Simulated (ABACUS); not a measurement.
## MnO: band-structure run (part 2 of 2)

The same run, continued: MnO (2 atoms in the cell); Kohn-Sham DFT of a periodic cell, LDA, SG15 ONCV 1.2 PBE, spin-polarised (ABACUS 3.10.1); cutoff 1360.57 eV, fermi-dirac of 0.05 eV, collinear spins. The structure derives from a Materials Project entry. It belongs to a series of runs on one base structure; here: bands on the converged density.

Geometry of the input (Å; fractional positions):
```
0.0000  2.2239  2.2239
2.2239  0.0000  2.2239
2.2239  2.2239  0.0000
Mn 0.0000  0.0000  0.0000
O  0.5000  0.5000  0.5000
```

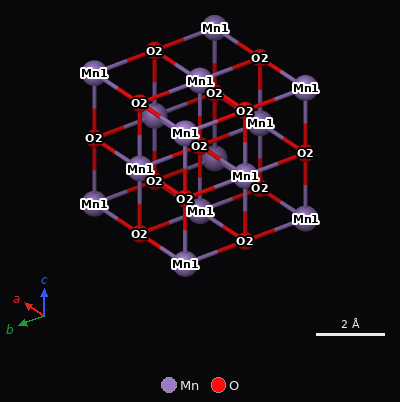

The structure as given in the input (ball-and-stick view of the cell 4 times as large as that of the calculation, set on its symmetry axes, seen at an oblique angle; atoms are numbered from 1 in the order of the input). An atom can appear more than once, as a periodic image.

### The program's output, continued
```
 SETUP SEARCHING RADIUS FOR PROGRAM TO SEARCH ADJACENT ATOMS
                  longest orb rcut (Bohr) = 7
   longest nonlocal projector rcut (Bohr) = 2.52
                     search radius (Bohr) = 19
              searching radius is (Bohr)) = 19
         searching radius unit is (Bohr)) = 1.89
                         PeriodicBoundary = 1
                        Radius(unit:lat0) = 10.1
                                   glayer = [ 5, 5, 5 ]
                             glayer_minus = [ 4, 4, 4 ]

Find the coordinate range of the input atom(unit:lat0).
                                  min_tau = [ -17.8, -17.8, -17.8 ]
                                  max_tau = [ 20, 20, 20 ]
                                BoxNumber = [ 9, 9, 9 ]

 SETUP EXTENDED REAL SPACE GRID FOR GRID INTEGRATION
                          real space grid = [ 40, 40, 40 ]
                 big cell numbers in grid = [ 8, 8, 8 ]
             meshcell numbers in big cell = [ 5, 5, 5 ]
                        extended fft grid = [ 12, 12, 12 ]
                dimension of extened grid = [ 33, 33, 33 ]
                            UnitCellTotal = 125
              Atom number in sub-FFT-grid = 2
    Local orbitals number in sub-FFT-grid = 39
                                ParaV.nnr = 35548
                                 init_chg = file
 try to read charge from file
 Read in the charge density: OUT.MnO//MnO-CHARGE-DENSITY.restart

 LCAO ALGORITHM --------------- ION=   1  ELEC=   1--------------------------------
[... levels at 204 k points of this process ...]

          total magnetism (Bohr mag/cell) = 4.58480
       absolute magnetism (Bohr mag/cell) = 4.58480
                        nelec for spin up = 12.7924
                      nelec for spin down = 8.20760

 Density error is 0.00000000000
----------------------------------------------------------
     Energy           Rydberg                 eV
----------------------------------------------------------
 E_KohnSham     -230.5397965117      -3136.6548483193
 E_KS(sigma->0) -230.5395815834      -3136.6519240699
 E_Harris       -230.5397965117      -3136.6548483193
 E_band         -17.9752868531       -244.5663243873
 E_one_elec     -92.1464643499       -1253.7169657121
 E_Hartree      55.7903504380        759.0666593735
 E_xc           -28.4752728509       -387.4259628773
 E_Ewald        -165.7079798923      -2254.5727306046
 E_entropy(-TS) -0.0004298566        -0.0058484987
 E_descf        0.0000000000         0.0000000000
 E_exx          0.0000000000         0.0000000000
 E_Fermi        0.9963727235         13.5563463708
----------------------------------------------------------

 charge density convergence is achieved
 final etot is -3136.6548483 eV
 EFERMI = 13.556346371 eV

 STATE ENERGY(eV) AND OCCUPATIONS    NSPIN == 2
SPIN UP :
 1/102 kpoint (Cartesian) = 0.0000 0.0000 0.0000 (611 pws)
       1       -67.6639     0.00980392
       2       -36.5336     0.00980392
       3       -36.5336     0.00980392
       4       -36.5336     0.00980392
       5       -6.74974     0.00980392
       6        9.65427     0.00980392
       7        9.65427     0.00980392
       8        9.65427     0.00980392
       9        10.4595     0.00980392
      10        10.4595     0.00980392
      11        10.4595     0.00980392
      12        10.9657     0.00980392
      13        10.9657     0.00980392
      14        13.0106     0.00980374
      15        28.7913        0.00000
      16        29.7989        0.00000
      17        29.7989        0.00000
      18        29.7989        0.00000
      19        32.9391        0.00000
      20        32.9391        0.00000
      21        32.9391        0.00000
      22        36.8347        0.00000
      23        36.8347        0.00000

 2/102 kpoint (Cartesian) = 0.0000 0.022483 0.0000 (627 pws)
       1       -67.6636     0.00980392
       2       -36.5352     0.00980392
       3       -36.5342     0.00980392
       4       -36.5342     0.00980392
       5       -6.72358     0.00980392
       6        9.18442     0.00980392
       7        9.52884     0.00980392
       8        9.52884     0.00980392
       9        10.4320     0.00980392
      10        10.6021     0.00980392
      11        10.6021     0.00980392
      12        10.9764     0.00980392
      13        11.2552     0.00980392
      14        13.2915     0.00975509
      15        27.8646        0.00000
      16        29.4578        0.00000
      17        29.4578        0.00000
      18        31.0225        0.00000
      19        31.9668        0.00000
      20        33.4455        0.00000
      21        33.4455        0.00000
      22        36.8677        0.00000
      23        37.7473        0.00000

 3/102 kpoint (Cartesian) = 0.0000 0.044966 0.0000 (629 pws)
       1       -67.6630     0.00980392
       2       -36.5396     0.00980392
       3       -36.5359     0.00980392
       4       -36.5359     0.00980392
       5       -6.64873     0.00980392
       6        8.38755     0.00980392
       7        9.29167     0.00980392
       8        9.29167     0.00980392
       9        10.3526     0.00980392
      10        10.8856     0.00980392
      11        10.8856     0.00980392
      12        11.0073     0.00980392
      13        11.5793     0.00980392
      14        14.0560    4.48051e-07
      15        26.8264        0.00000
      16        28.7910        0.00000
      17        28.7910        0.00000
      18        30.1475        0.00000
      19        32.9398        0.00000
      20        34.6177        0.00000
      21        34.6177        0.00000
      22        36.9706        0.00000
      23        39.2952        0.00000

 4/102 kpoint (Cartesian) = 0.0000 0.067449 0.0000 (631 pws)
       1       -67.6619     0.00980392
       2       -36.5465     0.00980392
       3       -36.5386     0.00980392
       4       -36.5386     0.00980392
       5       -6.53549     0.00980392
       6        7.63557     0.00980392
       7        9.06125     0.00980392
       8        9.06125     0.00980392
       9        10.2306     0.00980392
      10        11.0558     0.00980392
      11        11.1782     0.00980392
      12        11.1782     0.00980392
      13        11.7825     0.00980392
      14        15.0571    9.02906e-16
      15        25.9944        0.00000
      16        28.1429        0.00000
      17        28.1429        0.00000
      18        28.2123        0.00000
      19        35.2019        0.00000
      20        36.1373        0.00000
      21        36.1373        0.00000
      22        37.1540        0.00000
      23        40.3144        0.00000

 5/102 kpoint (Cartesian) = 0.0000 0.089932 0.0000 (623 pws)
       1       -67.6606     0.00980392
       2       -36.5550     0.00980392
       3       -36.5420     0.00980392
       4       -36.5420     0.00980392
       5       -6.39923     0.00980392
       6        7.02363     0.00980392
       7        8.87296     0.00980392
       8        8.87296     0.00980392
       9        10.0798     0.00980392
      10        11.1174     0.00980392
      11        11.4266     0.00980392
      12        11.4266     0.00980392
      13        11.9280     0.00980392
      14        16.0828    1.11299e-24
      15        25.3497        0.00000
      16        26.3550        0.00000
      17        27.6279        0.00000
      18        27.6279        0.00000
      19        37.4338        0.00000
      20        37.7828        0.00000
      21        37.9193        0.00000
      22        37.9193        0.00000
      23        40.2831        0.00000

 6/102 kpoint (Cartesian) = 0.0000 0.11241 0.0000 (622 pws)
       1       -67.6591     0.00980392
       2       -36.5643     0.00980392
       3       -36.5457     0.00980392
       4       -36.5457     0.00980392
       5       -6.25825     0.00980392
       6        6.58819     0.00980392
       7        8.73674     0.00980392
       8        8.73674     0.00980392
       9        9.91624     0.00980392
      10        11.1863     0.00980392
      11        11.6047     0.00980392
      12        11.6047     0.00980392
      13        12.0303     0.00980392
      14        17.0028    1.13739e-32
      15        24.6804        0.00000
      16        24.8606        0.00000
      17        27.2771        0.00000
      18        27.2771        0.00000
      19        37.8285        0.00000
      20        39.9165        0.00000
      21        39.9165        0.00000
      22        39.9282        0.00000
      23        40.6525        0.00000

[... levels at 198 further k points ...]

 --------------------------------------------
 !FINAL_ETOT_IS -3136.654848319302 eV
 --------------------------------------------

 Output bands in file: OUT.MnO/BANDS_1.dat

 Output bands in file: OUT.MnO/BANDS_2.dat
```

### Standard output
```
ABACUS v3.10.1

               Atomic-orbital Based Ab-initio Computation at UStc

 dft_functional readin is: pz
 dft_functional in pseudopot file is: PBE
 Please make sure this is what you need
 dft_functional readin is: pz
 dft_functional in pseudopot file is: PBE
 Please make sure this is what you need

%%%%%%%%%%%%%%%%%%%%%%%%%%%%%%%%%%%%%%%%%%%%%%%%%%%%%%%%%%%%%%%%%%%%%%%%%%%%%%%%%%%%%%%%%%%%%%%%%%%%%%%%%
 Warning: the number of valence electrons in pseudopotential > 7 for Mn: [Ar] 3d5 4s2
 Pseudopotentials with additional electrons can yield (more) accurate outcomes, but may be less efficient.
 If you're confident that your chosen pseudopotential is appropriate, you can safely ignore this warning.
%%%%%%%%%%%%%%%%%%%%%%%%%%%%%%%%%%%%%%%%%%%%%%%%%%%%%%%%%%%%%%%%%%%%%%%%%%%%%%%%%%%%%%%%%%%%%%%%%%%%%%%%%

 UNIFORM GRID DIM        : 40 * 40 * 40
 UNIFORM GRID DIM(BIG)   : 8 * 8 * 8
 ---------------------------------------------------------
 ---------------------------------------------------------
 SPIN    KPOINTS         PROCESSORS  THREADS     NBASE
 2       204             4           4           39
 ---------------------------------------------------------
 Use Systematically Improvable Atomic bases
 ---------------------------------------------------------
 ELEMENT ORBITALS        NBASE       NATOM       XC
 Mn      3s2p2d1f-7au    26          1
 O       2s2p1d-6au      13          1
 ---------------------------------------------------------
 Initial plane wave basis and FFT box
 ---------------------------------------------------------
 -------------------------------------------
 NONSELF-CONSISTENT :
 -------------------------------------------
 START CHARGE      : file
 ITER      TMAG       AMAG        ETOT/eV          EDIFF/eV         DRHO
 GE1      4.58e+00   4.58e+00  -3.13665485e+03   0.00000000e+00   0.0000e+00
```
